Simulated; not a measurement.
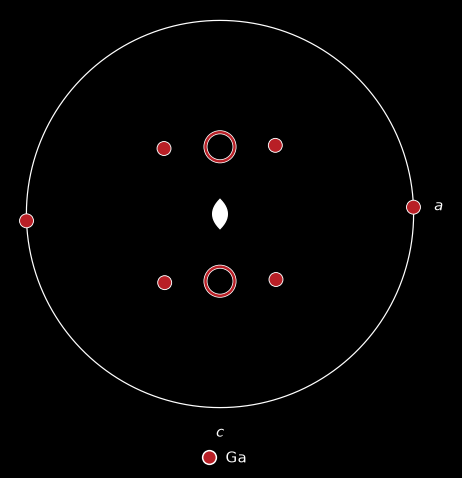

Crystal: Ga, a calculation's input that goes back to an entry of the Crystallography Open Database (an earlier step may have relaxed or displaced it). Directions from one gallium atom at (1/2, 0.631, 1/4) to its bonded neighbours, in stereographic projection down b (filled: above the plane of the page or in it, open: below). Geometry calculated from the standardised cell; symmetry tolerance 0.002 Å.

Neighbours are counted up to 2.98 Å for Ga. The symmetry elements of the site are drawn in: heavy lines are mirror planes (a heavy rim: a mirror in the plane of the page); lens, triangle, square and hexagon are 2-, 3-, 4- and 6-fold axes, a lens in an open square is −4, a triangle in an open hexagon −6; thin dashed diameters join the ends of axes that lie in the page; a small open circle marks inversion.

```cif
data_structure
_symmetry_space_group_name_H-M 'P 1'
_symmetry_Int_Tables_number 1
_cell_length_a 2.7660
_cell_length_b 8.0530
_cell_length_c 3.3320
_cell_angle_alpha 90.000
_cell_angle_beta 92.020
_cell_angle_gamma 90.000
_cell_volume 74.17
loop_
_atom_site_label
_atom_site_type_symbol
_atom_site_fract_x
_atom_site_fract_y
_atom_site_fract_z
_atom_site_occupancy
Ga1 Ga 0.50000 0.63100 0.25000 1
Ga2 Ga 0.00000 0.86900 0.75000 1
Ga3 Ga 0.00000 0.13100 0.25000 1
Ga4 Ga 0.50000 0.36900 0.75000 1
```

Question: How many neighbours are there, and at what angles?

Answer: 8: 2 Ga at 2.69 Å, 2 Ga at 2.77 Å, 2 Ga at 2.86 Å, 2 Ga at 2.92 Å. Angles between bonds: 57° (2×), 60° (2×), 62° (2×), 70° (2×), 77° (1×), 89° (2×), 91° (2×), 96° (1×), 98° (1×), 99° (2×), 100° (2×), 118° (2×), 120° (2×), 151° (2×), and larger ones.

Question: What is the site's symmetry in the crystal?

Answer: Point group 2 (C2), order 2: one twofold axis. In C2/c, No. 15 this is Wyckoff position 4e.

Cost: the run behind this (2 atoms in its input) needed 2.9 min of wall time on one thread (processor not recorded). The program was a development build.
